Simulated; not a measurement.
Start from this file.

```
W O
1.0
     3.82720    0.00000    0.00000
     0.00000    3.82720    0.00000
     0.00000    0.00000    3.82720
W O
1 3
Direct
  0.00000 0.00000 0.00000
  0.00000 0.00000 0.50000
  0.00000 0.50000 0.00000
  0.50000 0.00000 0.00000
```

What would you see if this were drawn?

Answer. The formula is WO$_{3}$. It belongs to space group Pm-3m (No. 221) and has a primitive cubic lattice. The prototype is ReO₃ type. The cell comprises 1 formula unit: 1 W, 3 O. Around each W lie six O in an octahedral arrangement at 1.91 Å. About every O there are two W in a linear arrangement at 1.91 Å. The bonds build a three-dimensional framework.

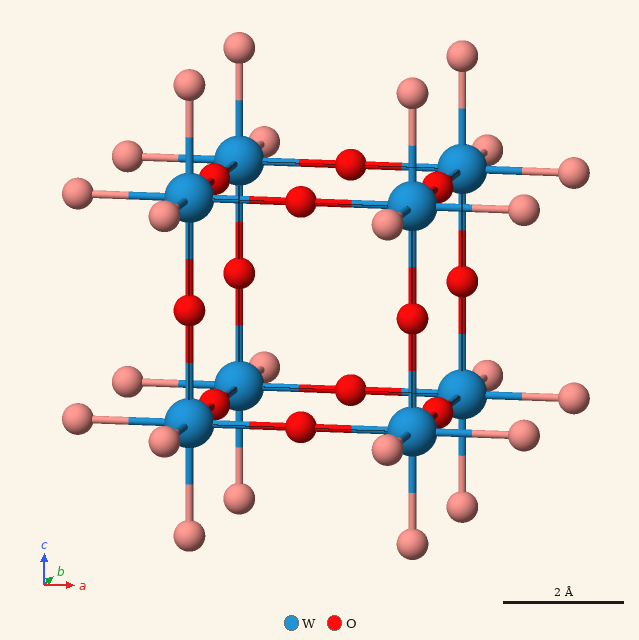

An orthographic ball-and-stick view of the structure, slightly off an axis. The conventional unit cell is outlined; an atom on or near a face, edge or corner is repeated at each equivalent position. Neighbours across the faces are drawn wherever a bond reaches them, in fainter colours. Colours: tungsten blue, oxygen red.

The structure was taken from a structure listed in the Materials Project. Earlier steps of the study, as a rule a relaxation of our own, may have changed the cell and positions, so they can lie some per cent off the listed ones. It was run through an electronic-structure code as a DFT input.

A run of the PBE+U phonon calculation behind this took 53 s (wall time) on 4 threads of Arm Neoverse N1, with a peak memory of 0.67 GiB. Launch command: `dft run input.yaml --threads 4 --pin off --max-ram 6144MiB --backend cpu --events-out ev --progress --plain --runs-dir out`. The host was shared, and the program was a development build.
